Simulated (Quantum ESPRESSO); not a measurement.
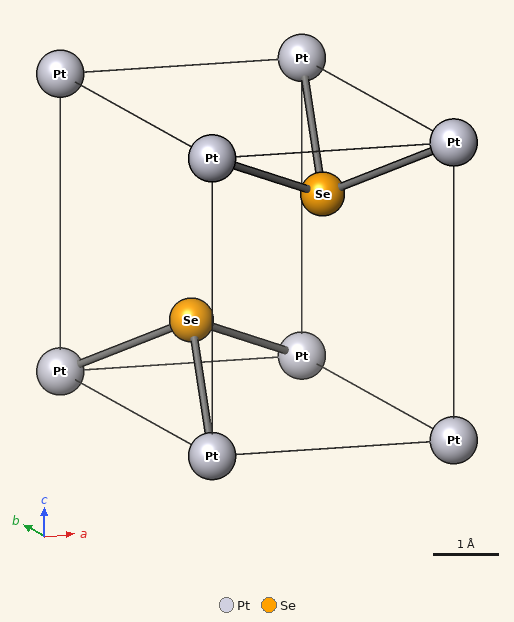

Fig. 1: The structure (ball-and-stick view of the cell of the calculation, seen at an oblique angle).

## PtSe2: single-point calculation (part 1 of 2)

- system: PtSe2 (P-3m1, 3 atoms in the cell)
- method: Kohn-Sham DFT of a periodic cell, PBEsol, PseudoDojo 0.4.1 SR PBEsol standard, no spin polarisation (Quantum ESPRESSO 7.5)

The structure derives from an entry of the Crystallography Open Database. The volume is scaled by 1.06.

**What the program printed**
```
This program is part of the open-source Quantum ESPRESSO suite
     for quantum simulation of materials; please cite
         "P. Giannozzi et al., J. Phys.:Condens. Matter 21 395502 (2009);
         "P. Giannozzi et al., J. Phys.:Condens. Matter 29 465901 (2017);
         "P. Giannozzi et al., J. Chem. Phys. 152 154105 (2020);
          URL
     in publications or presentations arising from this work. More details at

     Message from routine setup:
     using ibrav=0 with symmetry is DISCOURAGED, use correct ibrav instead

     G-vector sticks info
     --------------------
     sticks:   dense  smooth     PW     G-vecs:    dense   smooth      PW
     Sum        1225    1225    349                46845    46845    7087

     Using Slab Decomposition

     bravais-lattice index     =            0
     lattice parameter (alat)  =       7.1754  a.u.
     unit-cell volume          =     434.8852 (a.u.)^3
     number of atoms/cell      =            3
     number of atomic types    =            2
     number of electrons       =        50.00
     number of Kohn-Sham states=           34
     kinetic-energy cutoff     =      86.0000  Ry
     charge density cutoff     =     344.0000  Ry
     scf convergence threshold =      6.0E-10
     mixing beta               =       0.5000
     number of iterations used =            8  plain     mixing
     Exchange-correlation= PBESOL
                           (   1   4  10   8   0   0   0)

     celldm(1)=   7.175362  celldm(2)=   0.000000  celldm(3)=   0.000000
     celldm(4)=   0.000000  celldm(5)=   0.000000  celldm(6)=   0.000000

     crystal axes: (cart. coord. in units of alat)
               a(1) = (   1.000000   0.000000   0.000000 )
               a(2) = (  -0.500000   0.866025   0.000000 )
               a(3) = (   0.000000   0.000000   1.359291 )

     reciprocal axes: (cart. coord. in units 2 pi/alat)
               b(1) = (  1.000000  0.577350 -0.000000 )
               b(2) = (  0.000000  1.154701  0.000000 )
               b(3) = (  0.000000 -0.000000  0.735678 )

     PseudoPot. # 1 for Pt read from file:
     Pt.upf
     Pseudo is Norm-conserving + core correction, Zval = 18.0
     Generated using ONCVPSP code by D. R. Hamann
     Using radial grid of 1358 points,  8 beta functions with:
                l(1) =   0
                l(2) =   0
                l(3) =   1
                l(4) =   1
                l(5) =   2
                l(6) =   2
                l(7) =   3
                l(8) =   3

     PseudoPot. # 2 for Se read from file:
     Se.upf
     Pseudo is Norm-conserving + core correction, Zval = 16.0
     Generated using ONCVPSP code by D. R. Hamann
     Using radial grid of 1198 points,  6 beta functions with:
                l(1) =   0
                l(2) =   0
                l(3) =   1
                l(4) =   1
                l(5) =   2
                l(6) =   2

     atomic species   valence    mass     pseudopotential
     Pt               18.00   195.08400     Pt( 1.00)
     Se               16.00    78.97100     Se( 1.00)

     12 Sym. Ops., with inversion, found

   Cartesian axes

     site n.     atom                  positions (alat units)
         1        Pt     tau(   1) = (   0.0000000   0.0000000   0.0000000  )
         2        Se     tau(   2) = (   0.5000000   0.2886751   1.0194683  )
         3        Se     tau(   3) = (  -0.0000000   0.5773503   0.3398228  )

     number of k points=    40  Fermi-Dirac smearing, width (Ry)=  0.0037
                       cart. coord. in units 2pi/alat
        k(    1) = (   0.0000000   0.0000000   0.0000000), wk =   0.0062500
        k(    2) = (   0.0000000   0.0000000   0.1471355), wk =   0.0125000
        k(    3) = (   0.0000000   0.0000000   0.2942710), wk =   0.0125000
        k(    4) = (   0.0000000   0.1443376   0.0000000), wk =   0.0375000
        k(    5) = (   0.0000000   0.1443376   0.1471355), wk =   0.0375000
        k(    6) = (   0.0000000   0.1443376   0.2942710), wk =   0.0375000
        k(    7) = (   0.0000000   0.2886751   0.0000000), wk =   0.0375000
        k(    8) = (   0.0000000   0.2886751   0.1471355), wk =   0.0375000
        k(    9) = (   0.0000000   0.2886751   0.2942710), wk =   0.0375000
        k(   10) = (   0.0000000   0.4330127   0.0000000), wk =   0.0375000
        k(   11) = (   0.0000000   0.4330127   0.1471355), wk =   0.0375000
        k(   12) = (   0.0000000   0.4330127   0.2942710), wk =   0.0375000
        k(   13) = (   0.0000000  -0.5773503   0.0000000), wk =   0.0187500
        k(   14) = (   0.0000000  -0.5773503   0.1471355), wk =   0.0375000
        k(   15) = (   0.0000000  -0.5773503   0.2942710), wk =   0.0375000
        k(   16) = (   0.1250000   0.2165064   0.0000000), wk =   0.0375000
        k(   17) = (   0.1250000   0.2165064   0.1471355), wk =   0.0750000
        k(   18) = (   0.1250000   0.2165064   0.2942710), wk =   0.0750000
        k(   19) = (   0.1250000   0.3608439   0.0000000), wk =   0.0750000
        k(   20) = (   0.1250000   0.3608439   0.1471355), wk =   0.0750000
        k(   21) = (   0.1250000   0.3608439   0.2942710), wk =   0.0750000
        k(   22) = (   0.1250000   0.5051815   0.0000000), wk =   0.0750000
        k(   23) = (   0.1250000   0.5051815   0.1471355), wk =   0.0750000
        k(   24) = (   0.1250000   0.5051815   0.2942710), wk =   0.0750000
        k(   25) = (   0.2500000   0.4330127   0.0000000), wk =   0.0375000
        k(   26) = (   0.2500000   0.4330127   0.1471355), wk =   0.0750000
        k(   27) = (   0.2500000   0.4330127   0.2942710), wk =   0.0750000
        k(   28) = (   0.2500000   0.5773503   0.0000000), wk =   0.0375000
        k(   29) = (   0.2500000   0.5773503   0.1471355), wk =   0.0750000
        k(   30) = (   0.2500000   0.5773503   0.2942710), wk =   0.0750000
        k(   31) = (   0.0000000   0.1443376  -0.1471355), wk =   0.0375000
        k(   32) = (   0.0000000   0.1443376  -0.2942710), wk =   0.0375000
        k(   33) = (   0.0000000   0.2886751  -0.1471355), wk =   0.0375000
        k(   34) = (   0.0000000   0.2886751  -0.2942710), wk =   0.0375000
        k(   35) = (   0.0000000   0.4330127  -0.1471355), wk =   0.0375000
        k(   36) = (   0.0000000   0.4330127  -0.2942710), wk =   0.0375000
        k(   37) = (  -0.1250000   0.3608439  -0.1471355), wk =   0.0750000
        k(   38) = (  -0.1250000   0.3608439  -0.2942710), wk =   0.0750000
        k(   39) = (  -0.1250000   0.5051815  -0.1471355), wk =   0.0750000
        k(   40) = (  -0.1250000   0.5051815  -0.2942710), wk =   0.0750000

     Dense  grid:    46845 G-vectors     FFT dimensions: (  45,  45,  60)

     Initial potential from superposition of free atoms

     starting charge      49.9997, renormalised to      50.0000
     Starting wfcs are   28 randomized atomic wfcs +    6 random wfcs

     Self-consistent Calculation

     iteration #  1     ecut=    86.00 Ry     beta= 0.50
     Davidson diagonalization with overlap
     ethr =  1.00E-02,  avg # of iterations =  5.8

     Threshold (ethr) on eigenvalues was too large:
     Diagonalizing with lowered threshold

     Davidson diagonalization with overlap
     ethr =  6.47E-04,  avg # of iterations =  1.2

     total energy              =    -745.49084907 Ry
     estimated scf accuracy    <       0.32146452 Ry

     iteration #  2     ecut=    86.00 Ry     beta= 0.50
     Davidson diagonalization with overlap
     ethr =  6.43E-04,  avg # of iterations =  2.0

     total energy              =    -745.54395137 Ry
     estimated scf accuracy    <       0.64278258 Ry

     iteration #  3     ecut=    86.00 Ry     beta= 0.50
     Davidson diagonalization with overlap
     ethr =  6.43E-04,  avg # of iterations =  2.0

     total energy              =    -745.63678619 Ry
     estimated scf accuracy    <       0.00416765 Ry

     iteration #  4     ecut=    86.00 Ry     beta= 0.50
     Davidson diagonalization with overlap
     ethr =  8.34E-06,  avg # of iterations =  4.7

     total energy              =    -745.63714715 Ry
     estimated scf accuracy    <       0.00076658 Ry

     iteration #  5     ecut=    86.00 Ry     beta= 0.50
     Davidson diagonalization with overlap
     ethr =  1.53E-06,  avg # of iterations =  1.9

     total energy              =    -745.63719598 Ry
     estimated scf accuracy    <       0.00003091 Ry

     iteration #  6     ecut=    86.00 Ry     beta= 0.50
     Davidson diagonalization with overlap
     ethr =  6.18E-08,  avg # of iterations =  2.9

     total energy              =    -745.63720353 Ry
     estimated scf accuracy    <       0.00000481 Ry

     iteration #  7     ecut=    86.00 Ry     beta= 0.50
     Davidson diagonalization with overlap
     ethr =  9.62E-09,  avg # of iterations =  2.1

     total energy              =    -745.63720448 Ry
     estimated scf accuracy    <       0.00000012 Ry

     iteration #  8     ecut=    86.00 Ry     beta= 0.50
     Davidson diagonalization with overlap
     ethr =  2.49E-10,  avg # of iterations =  3.5

     total energy              =    -745.63720451 Ry
     estimated scf accuracy    <          3.0E-09 Ry

     iteration #  9     ecut=    86.00 Ry     beta= 0.50
     Davidson diagonalization with overlap
     ethr =  5.95E-12,  avg # of iterations =  3.4

     End of self-consistent calculation

          k = 0.0000 0.0000 0.0000 (  5885 PWs)   bands (ev):

   -86.9883 -41.1062 -41.1062 -41.0186 -36.0135 -36.0135 -36.0122 -36.0122
   -35.9936 -35.9936 -35.9897 -35.9897 -35.9853 -35.9851  -2.7535  -0.2464
     5.7499   6.4469   6.4469   8.7881   8.7881  10.0673  11.4714  11.4714
    12.8604  13.8351  13.8351  16.0998  16.1564  19.7237  19.7237  23.9263
    24.6103  24.6106

          k = 0.0000 0.0000 0.1471 (  5867 PWs)   bands (ev):

   -86.9883 -41.1062 -41.1062 -41.0186 -36.0135 -36.0135 -36.0121 -36.0121
   -35.9933 -35.9933 -35.9900 -35.9900 -35.9854 -35.9851  -2.6178  -0.5440
     6.2167   6.4641   6.4641   8.7782   8.7782  10.0360  11.3177  11.3177
    11.9924  14.0950  14.0950  16.3996  17.0074  19.5732  19.5732  22.9092
    23.1664  23.1664

          k = 0.0000 0.0000 0.2943 (  5866 PWs)   bands (ev):

   -86.9883 -41.1062 -41.1062 -41.0186 -36.0135 -36.0135 -36.0121 -36.0121
   -35.9926 -35.9926 -35.9907 -35.9907 -35.9854 -35.9850  -2.2989  -1.0940
     6.4925   6.4925   7.1514   8.7637   8.7637   9.8168  10.8857  11.1026
    11.1026  14.5135  14.5135  17.0499  18.1443  19.2658  19.2658  21.5940
    22.0654  22.3422

          k = 0.0000 0.1443 0.0000 (  5867 PWs)   bands (ev):

   -86.9883 -41.1073 -41.1065 -41.0185 -36.0134 -36.0134 -36.0124 -36.0122
   -35.9934 -35.9932 -35.9901 -35.9898 -35.9853 -35.9851  -2.5947  -0.3085
     5.9445   6.5484   6.5579   8.5375   8.6780   9.7228  10.9902  11.3169
    12.3589  13.6995  13.8822  17.0079  17.1131  19.2030  20.2323  22.1019
    22.7994  22.9590

          k = 0.0000 0.1443 0.1471 (  5881 PWs)   bands (ev):

   -86.9883 -41.1073 -41.1065 -41.0186 -36.0135 -36.0133 -36.0124 -36.0122
   -35.9933 -35.9928 -35.9906 -35.9899 -35.9853 -35.9851  -2.4650  -0.5644
     6.1121   6.5350   6.7909   8.4597   8.6867   9.6867  10.7357  11.4867
    12.4875  13.5648  13.5684  17.1422  17.2907  19.3882  20.5841  21.0754
    22.6963  23.5904

          k = 0.0000 0.1443 0.2943 (  5873 PWs)   bands (ev):

   -86.9883 -41.1073 -41.1065 -41.0186 -36.0135 -36.0134 -36.0123 -36.0121
   -35.9927 -35.9922 -35.9912 -35.9905 -35.9853 -35.9850  -2.1526  -1.0691
     6.3186   6.5660   7.2788   8.4543   8.6508   9.6970  10.3496  11.2964
    11.9384  13.6942  13.8989  17.2369  17.9799  19.7814  20.2445  20.4711
    22.3307  22.6648

          k = 0.0000 0.2887 0.0000 (  5866 PWs)   bands (ev):

   -86.9883 -41.1099 -41.1073 -41.0184 -36.0132 -36.0130 -36.0128 -36.0122
   -35.9930 -35.9926 -35.9910 -35.9901 -35.9852 -35.9851  -2.1584  -0.4718
     6.4089   6.7939   6.9125   7.5745   8.5236   9.2403  10.5079  10.7776
    11.2366  13.6873  14.1441  17.1915  18.4793  19.9551  20.6427  20.7333
    21.7133  22.5995

          k = 0.0000 0.2887 0.1471 (  5863 PWs)   bands (ev):

   -86.9883 -41.1099 -41.1073 -41.0184 -36.0133 -36.0129 -36.0129 -36.0122
   -35.9931 -35.9923 -35.9912 -35.9899 -35.9852 -35.9851  -2.0598  -0.6084
     6.0698   6.7347   7.1359   7.6130   8.5816   9.2652  10.7913  11.0692
    12.1721  12.6664  13.5462  16.5685  18.1028  20.2250  21.3319  21.5555
    22.5331  22.8321

          k = 0.0000 0.2887 0.2943 (  5876 PWs)   bands (ev):

   -86.9883 -41.1099 -41.1073 -41.0184 -36.0133 -36.0130 -36.0128 -36.0122
   -35.9926 -35.9920 -35.9916 -35.9904 -35.9852 -35.9850  -1.7816  -0.9870
     6.0870   6.7423   6.9266   8.0776   8.5442   9.3112  11.1286  11.1955
    11.6072  12.6936  13.3680  16.4140  18.2817  20.2515  21.6207  21.7463
    22.6432  22.7457

          k = 0.0000 0.4330 0.0000 (  5838 PWs)   bands (ev):

   -86.9882 -41.1124 -41.1080 -41.0182 -36.0135 -36.0129 -36.0125 -36.0123
   -35.9928 -35.9925 -35.9909 -35.9905 -35.9851 -35.9850  -1.5773  -0.7048
     6.0455   7.0021   7.2495   7.7575   8.6584   9.0594   9.8468   9.9943
    10.2718  13.3027  14.4837  16.9800  18.5237  19.6653  20.1194  21.7078
    23.1426  24.2999

          k = 0.0000 0.4330 0.1471 (  5860 PWs)   bands (ev):

   -86.9882 -41.1124 -41.1080 -41.0182 -36.0134 -36.0130 -36.0125 -36.0123
   -35.9928 -35.9926 -35.9909 -35.9902 -35.9851 -35.9850  -1.5573  -0.6883
     5.7337   6.7772   6.9046   8.1780   8.7814   9.1451  10.0607  10.1818
    11.1223  12.7595  13.9074  16.4664  17.7026  20.9011  21.3954  21.7767
    22.9629  24.4957

          k = 0.0000 0.4330 0.2943 (  5844 PWs)   bands (ev):

   -86.9882 -41.1124 -41.1080 -41.0182 -36.0133 -36.0130 -36.0127 -36.0122
   -35.9926 -35.9924 -35.9913 -35.9904 -35.9850 -35.9850  -1.3942  -0.8533
     5.6162   6.5811   6.8507   8.3223   8.8013   9.2694   9.8184  10.4523
    11.6389  13.0007  13.3851  16.3155  17.5646  20.7628  22.1142  22.3140
    23.4282  23.9158

          k = 0.0000-0.5774 0.0000 (  5848 PWs)   bands (ev):

   -86.9882 -41.1135 -41.1083 -41.0182 -36.0137 -36.0127 -36.0124 -36.0123
   -35.9931 -35.9922 -35.9907 -35.9906 -35.9851 -35.9850  -1.1099  -0.9968
     5.5819   7.0585   7.5351   8.4942   9.0260   9.1687   9.2563   9.3084
     9.6403  13.0804  14.6306  17.0376  18.1957  19.4397  19.8336  23.3664
    23.4317  24.8525

          k = 0.0000-0.5774 0.1471 (  5856 PWs)   bands (ev):
```

Time and hardware: the PBEsol single point behind this (3 atoms in its input) took 2.4 min (wall time) on one thread of Arm Neoverse V1. Launch command: `OMP_NUM_THREADS=1 pw.x -in pw.in > pw.out`. The host was shared with other jobs.
